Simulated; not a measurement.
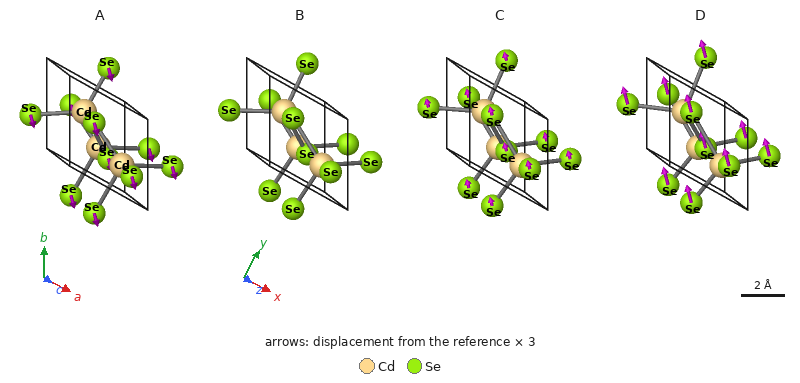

Solid CdSe (P6_3mc): the whole Se sublattice is shifted rigidly, along Cartesian [1 -1 0], all else fixed. Style: ball-and-stick. Shown: the cell of the calculation, along the c axis, with a slight tilt. Purple arrows: displacements from the reference.

Computed with DFT r2SCAN, scalar-relativistic, plane waves, PAW. Settings: plane-wave cutoff 500 eV; k-point mesh 6 × 6 × 4; occupations gaussian; smearing width 0.05 eV; no spin polarisation. Energies (free energies at the smearing named) are counted from the cell as listed in its source, which wasn't relaxed.

Q: Rank the frames from lowest to highest energy.

A: Lowest first: B (the displacement 0.00 Å, 0 meV/cell), C (the displacement −0.15 Å, 116 meV/cell), A (the displacement 0.225 Å, 266 meV/cell), D (the displacement −0.30 Å, 485 meV/cell). Over the whole scan: the lowest computed point lies at the displacement 0.00 Å (0 meV/cell). A fit over the points gives a curvature at zero of about 10 eV/Å² per cell. The well is symmetric. At the highest point the shortest interatomic distance is 2.36 Å, against 2.63 Å in the reference. The distortion takes the space group from P6_3mc to P1.

Timing: 8 of the runs behind this (r2SCAN single point; inputs of 4 atoms) took 23 to 96 s of wall time each (median 85 s), on one thread of Arm Neoverse V2 or Intel Xeon Platinum 8259CL (Skylake/Cascade Lake). The hosts were shared with other jobs. The program was a development build.
